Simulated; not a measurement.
# Two runs on Mo

System: Mo (P6/mmm, 1 atom in the cell).
Method of run 1: DFT LDA, scalar-relativistic, plane waves, PAW, no spin polarisation.

The structure derives from a Materials Project entry. Text and figures count atoms from 1; the logs count them from 0 in places.

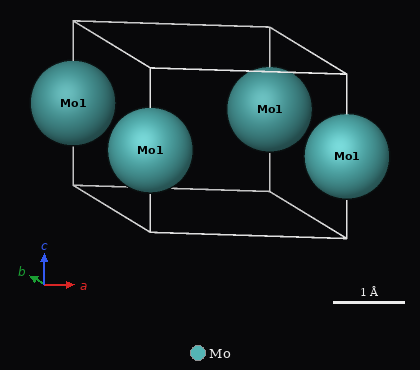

Figure 1. The structure (ball-and-stick view of the cell of the calculation, seen slightly off an axis; atoms are numbered from 1 in the order of the input).

The input, run 1:
```yaml
crystal:
  lattice:
    - [2.8126072637, 0.0, 0.0]
    - [-1.4063036318, 2.4357893412, 0.0]
    - [0.0, 0.0, 2.417019588]
  atoms:
    - { symbol: Mo, position: [0.0, 0.0, 0.5] }
basis:
  ecutwfc: 420
kpoints:
  mp_grid: { grid: [24, 24, 20] }
hamiltonian:
  xc: lda
scf:
  occupations: { method: gaussian, width: 0.15 }
output:
  forces: true
  stress: true
  eigenvalues: true
```

Command:
```bash
dft run input.yaml --threads 1 --pin off --max-ram 2560MiB --backend cpu --events-out ev --progress --plain --runs-dir out
```

Hardware: 1 thread of Intel Xeon @ 2.50GHz (Skylake/Cascade Lake), 189 GiB of memory available, shared host.

Output, shortened to warnings, some set-up lines, iterations and results (run 1):
```
Basis set: ecut = 420 eV, 321 PW (Γ)
Symmetry: 24 space group operations
k-points: 671 of 11520
Initial density: superposition of atomic densities (neutral atoms: chi_scale 0, normalization atom), corrected by the library's trained network
[...]
SCF iter   1: F=—  HF=-4841.944026 eV  |F-HF|=—  |Δ(HF+E_count)|=         —  Δρ=1.50e-2  dr2=2.12e-2  ethr=1.77e-3  ⟨swp⟩=5.0  Hψ=42204  notcnv=0
SCF iter   2: F=—  HF=-4841.937733 eV  |F-HF|=—  |Δ(HF+E_count)|=   6.29e-3  Δρ=7.51e-3  dr2=5.80e-3  ethr=1.51e-4  ⟨swp⟩=1.0  Hψ=12749  notcnv=0
SCF iter   3: F=—  HF=-4841.935784 eV  |F-HF|=—  |Δ(HF+E_count)|=   1.95e-3  Δρ=7.78e-4  dr2=6.98e-5  ethr=4.14e-5  ⟨swp⟩=2.5  Hψ=11656  notcnv=0
SCF iter   4: F=—  HF=-4841.935765 eV  |F-HF|=—  |Δ(HF+E_count)|=   1.92e-5  Δρ=2.85e-4  dr2=1.42e-5  ethr=4.99e-7  ⟨swp⟩=2.0  Hψ=12137  notcnv=0
SCF iter   5: F=—  HF=-4841.935761 eV  |F-HF|=—  |Δ(HF+E_count)|=   3.91e-6  Δρ=1.19e-4  dr2=2.36e-6  ethr=1.01e-7  ⟨swp⟩=2.1  Hψ=9961  notcnv=0
SCF iter   6: F=—  HF=-4841.935760 eV  |F-HF|=—  |Δ(HF+E_count)|=   7.94e-7  Δρ=2.61e-5  dr2=1.13e-7  ethr=1.68e-8  ⟨swp⟩=2.6  Hψ=10916  notcnv=0
SCF iter   7: F=-4841.935760 eV  HF=-4841.935760 eV  |F-HF|=7.98e-10  |Δ(HF+E_count)|=   3.89e-8  Δρ=2.47e-6  dr2=1.02e-9  ethr=7.14e-10  ⟨swp⟩=4.2  Hψ=24871  notcnv=0
SCF 1 converged in 7 iterations: F = -4841.935760 eV  dr2 = 1.02e-9
SCF converged after 7 iterations
Free energy (F): -4841.935760 eV
Harris-Foulkes:  -4841.935760 eV  (|F-HF|=7.98e-10)
Internal energy: -4841.923724 eV  (E = F + TS)
E sigma→0 (E₀):  -4841.929742 eV
Entropy (-TS):   -0.012036 eV (-12.036 meV/atom)
Fermi energy:    19.155621 eV
--- Per-component energies (eV) ---
  E_band       = -75.726055
  E_kinetic    = 442.541939
  E_local      = -872.229192  (includes V_loc(G=0)·N_el)
  E_nonlocal   = 149.794340
  E_hartree    = 290.385729
  E_xc         = -182.035028
  E_vxc        = -228.164995  (∫ρ·V_xc dr)
  E_paw        = -3090.127465  (= ΣΔE_a)
  E_vpaw       = -148.438632  (= ΣTr[D̂ρ^β])
  E_aug_tail   = 0.000028  (compensation charges beyond the density's cutoff)
  E_ewald      = -1580.726891
  E_core_change = 0.472816  (= ΣΔE_core)
  E_smearing   = -0.012036  (= −TS)
  E_closure    = -0.000000  (closes the sum)
  Σ components = -4841.935760   (vs F -4841.935760, Δ=0.00e0)
--- Forces (eV/Å), atoms counted from 1 ---
  atom   1  Mo     0.00000000    -0.00000000     0.00000000
  max |Σ_I F_I| component: 6.57e-32 eV/Å
--- Stress (GPa, compression-positive) ---
      -11.345583      -0.000000       0.000000
        0.000000     -11.345583       0.000000
        0.000000       0.000000       0.718432
  P = ⅓ Tr σ = -7.3242 GPa (-73.242 kbar)
```

The input of run 2 differs as follows (lines with − go, lines with + come):
```diff
+  max_iter: 60
+magnetization:
+  spin_polarized: true
+  initial_magnetization: 15
```

Predict how the results change.

The energy is the same within 0.01 meV per atom. With spin allowed, the absolute moment of the cell comes to 0.00 μB. The SCF takes 10 iterations against 7. On the same kind of shared host run 2 took about 4.3 times as long. The two runs start from different initial densities, which also moves the count.

Output, shortened to warnings, some set-up lines, iterations and results (run 2):
```
Warning: where an SCF of this run starts from atoms to list the orders of its open shells, Mo (site 0, from 0) starts with 5.00 μB on its 4d shell and 1.00 μB on its 5s shell, in the place of the 15.00 μB that the deck gives it: its open shells can hold no more by Hund's first rule. To start from spheres of the given moment, type scf.initial_density.shell_occupations: []
WARN: the starting moments were not kept: the SCF closed with an absolute magnetisation of 1.6e-7 μB, where they sum to 15 μB in size (1 site). That is at most 0.1 of that sum. Measured as dr2_m measures the in/out step, that magnetisation stands 5.5e-15 eV from none, at or under the dr2_threshold of 1.0e-7 eV: it is no larger than a step whose dr2_m would equal this threshold. The system may …
Basis set: ecut = 420 eV, 321 PW (Γ)
Symmetry: 24 space group operations
k-points: 671 of 11520
Initial density: superposition of atomic densities (chi_scale 0.1, normalization cell)
[...]
SCF iter   1: F=—  HF=-4841.842206 eV  |F-HF|=—  |Δ(HF+E_count)|=         —  Δρ=2.17e-1 (↑2.17e-1 ↓1.75e-1)  dr2=1.05e0  dr2_m=5.65e0  M=0.913 μB ∫|m|=0.913 μB  β_m=0.30  …
SCF iter   2: F=—  HF=-4841.910139 eV  |F-HF|=—  |Δ(HF+E_count)|=   6.79e-2  Δρ=1.62e-1 (↑1.62e-1 ↓1.31e-1)  dr2=6.18e-1  dr2_m=3.14e0  M=0.613 μB ∫|m|=0.613 μB  β_m=0.65  …
SCF iter   3: F=—  HF=-4841.947550 eV  |F-HF|=—  |Δ(HF+E_count)|=   3.74e-2  Δρ=1.22e-2 (↑1.22e-2 ↓6.97e-3)  dr2=2.84e-2  dr2_m=8.19e-3  M=-0.022 μB ∫|m|=0.022 μB  β_m=0.64  …
SCF iter   4: F=—  HF=-4841.933868 eV  |F-HF|=—  |Δ(HF+E_count)|=   1.37e-2  Δρ=2.34e-3 (↑1.30e-3 ↓2.34e-3)  dr2=3.97e-4  dr2_m=3.80e-4  M=0.007 μB ∫|m|=0.008 μB  β_m=0.65  …
SCF iter   5: F=—  HF=-4841.935332 eV  |F-HF|=—  |Δ(HF+E_count)|=   1.46e-3  Δρ=8.70e-4 (↑8.70e-4 ↓7.34e-4)  dr2=7.79e-5  dr2_m=7.23e-5  M=0.004 μB ∫|m|=0.004 μB  β_m=0.73  …
SCF iter   6: F=—  HF=-4841.935707 eV  |F-HF|=—  |Δ(HF+E_count)|=   3.76e-4  Δρ=3.87e-4 (↑2.85e-4 ↓3.87e-4)  dr2=2.20e-5  dr2_m=1.15e-5  M=0.002 μB ∫|m|=0.002 μB  β_m=0.75  …
SCF iter   7: F=—  HF=-4841.935758 eV  |F-HF|=—  |Δ(HF+E_count)|=   5.09e-5  Δρ=9.53e-5 (↑7.02e-5 ↓9.53e-5)  dr2=2.27e-6  dr2_m=5.42e-7  M=0.000 μB ∫|m|=0.000 μB  β_m=0.88  …
SCF iter   8: F=—  HF=-4841.935760 eV  |F-HF|=—  |Δ(HF+E_count)|=   2.07e-6  Δρ=9.81e-6 (↑6.49e-6 ↓9.81e-6)  dr2=1.84e-8  dr2_m=5.96e-9  M=0.000 μB ∫|m|=0.000 μB  β_m=0.94  …
SCF iter   9: F=—  HF=-4841.935760 eV  |F-HF|=—  |Δ(HF+E_count)|=   1.96e-8  Δρ=1.00e-6 (↑5.83e-7 ↓1.00e-6)  dr2=2.45e-10  dr2_m=4.76e-11  M=-0.000 μB ∫|m|=0.000 μB  β_m=0.97 …
SCF iter  10: F=-4841.935760 eV  HF=-4841.935760 eV  |F-HF|=9.09e-13  |Δ(HF+E_count)|=  1.08e-10  Δρ=3.77e-8 (↑3.55e-8 ↓3.77e-8)  dr2=7.09e-13  dr2_m=4.72e-14  M=-0.000 μB …
SCF 1 converged in 10 iterations: F = -4841.935760 eV  dr2 = 7.09e-13
WARN: the starting moments were not kept: the SCF closed with an absolute magnetisation of 1.6e-7 μB, where they sum to 15 μB in size (1 site). That is at most 0.1 of that sum. Measured as dr2_m measures the in/out step, that magnetisation stands 5.5e-15 eV from none, at or under the dr2_threshold …
SCF converged after 10 iterations
Magnetization: -0.0000 μB (7.0000 up, 7.0000 down)
Absolute magnetization: 0.0000 μB (∫|ρ↑−ρ↓|, with the PAW one-centre terms)
Spin contamination: 0.0000 ħ² per cell (⟨S²⟩ above its minimum at these occupations)
Per-site moments (μB) at R_I (Å): [(-9.265320824212696e-8, 0.99702058005)]
Free energy (F): -4841.935760 eV
Harris-Foulkes:  -4841.935760 eV  (|F-HF|=9.09e-13)
Internal energy: -4841.923724 eV  (E = F + TS)
E sigma→0 (E₀):  -4841.929742 eV
Entropy (-TS):   -0.012036 eV (-12.036 meV/atom)
Fermi energy:    19.155641 eV
--- Per-component energies (eV) ---
  E_band       = -75.725620
  E_kinetic    = 442.541659
  E_local      = -872.228313  (includes V_loc(G=0)·N_el)
  E_nonlocal   = 149.794111
  E_hartree    = 290.385207
  E_xc         = -182.035008
  E_vxc        = -228.164969  (∫ρ·V_xc dr)
  E_paw        = -3090.127333  (= ΣΔE_a)
  E_vpaw       = -148.438523  (= ΣTr[D̂ρ^β])
[...]
```

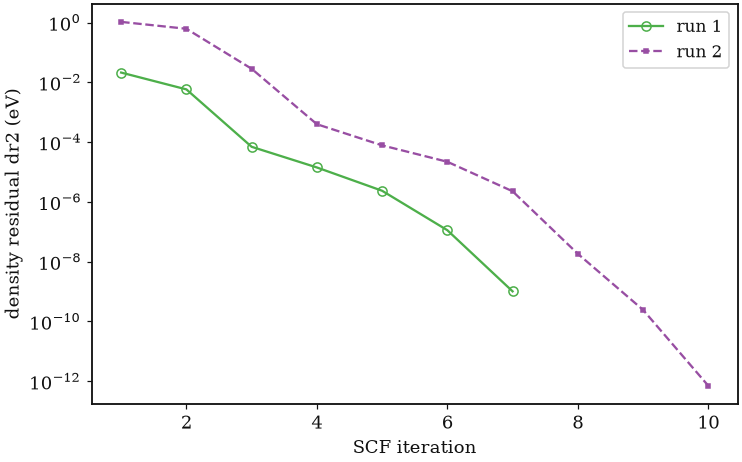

Figure 2. Convergence of the two runs: density residual dr2 against the SCF iteration. Run 1 takes 7 iterations in all, and run 2 takes 10.

The two runs side by side:

| quantity | run 1 | run 2 |
| --- | --- | --- |
| outcome | converged | converged |
| free energy per atom (eV) | −4841.9358 | −4841.9358 |
| energy per atom, smearing taken to zero (eV) | −4841.9297 | −4841.9297 |
| gap on the mesh (eV) | 0.00 | 0.00 |
| pressure (GPa) | −7.32 | −7.32 |
| largest force (eV/Å) | 0.000 | 0.000 |
| SCF iterations | 7 | 10 |
| irreducible k-points | 671 | 671 |
| plane waves at Γ | 321 | 321 |
| net moment of the cell (μB) | – | 0.00 |
| absolute moment of the cell (μB) | – | 0.00 |
| wall time (shared host) | 14 s | 61 s |

For run 2: The input was spoiled on purpose: an impossible spin (`magnetization`). It hardly changed the energy here: the run converged to that of the sound run within 1 meV per atom. Warnings: some starting moments were not kept.
